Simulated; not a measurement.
Cell and atoms:

```
Ti O
1.0
     3.03998    0.00000    0.00000
    -1.51999    2.63270    0.00000
     0.00000    0.00000    4.95842
Ti O
2 1
Direct
  0.66667 0.33333 0.26679
  0.33333 0.66667 0.73321
  0.00000 0.00000 0.00000
```

**Give a crystallographic description of this input.**

The structure is one of Ti₂O. Its lattice is primitive hexagonal, its space group P-3m1 (No. 164). With Z = 1, the cell contains 2 Ti, 1 O.

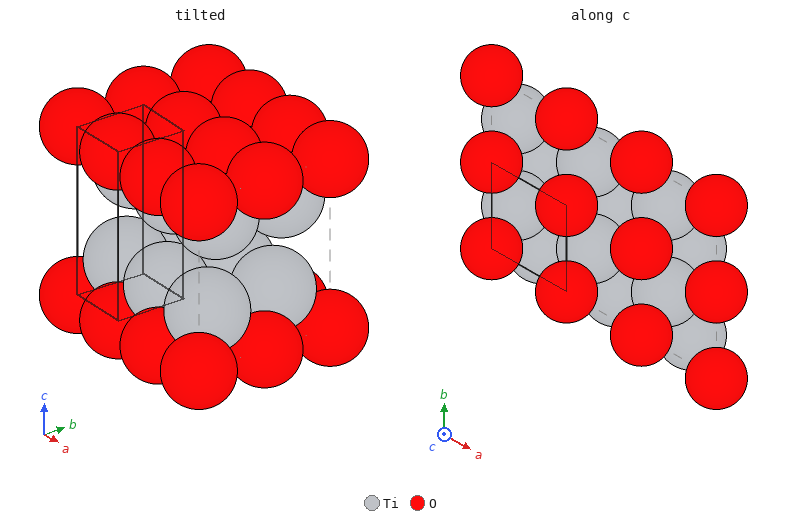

Structure drawing (space-filling), viewed slightly off an axis and along the c axis. One conventional unit cell is drawn solid; the view covers 3×2×1 cells. Colours: titanium light grey, oxygen red.

The structure comes from a structure as deposited in the Crystallography Open Database. Later steps of the study changed the cell or its atoms. The atoms were relaxed in a fixed cell with DFT r2SCAN, scalar-relativistic, plane waves, PAW.

At this level of theory the run's own cell isn't at rest (stretched, at -15 GPa), so its distances can differ from those at equilibrium, the more so the softer the solid.

Cost: the r2SCAN relaxation behind this (3 atoms in its input) took 91 s of wall time on one thread of Intel Xeon 6975P-C (Granite Rapids), with a peak memory of 0.94 GiB. The host was shared with other jobs. The program was a development build.
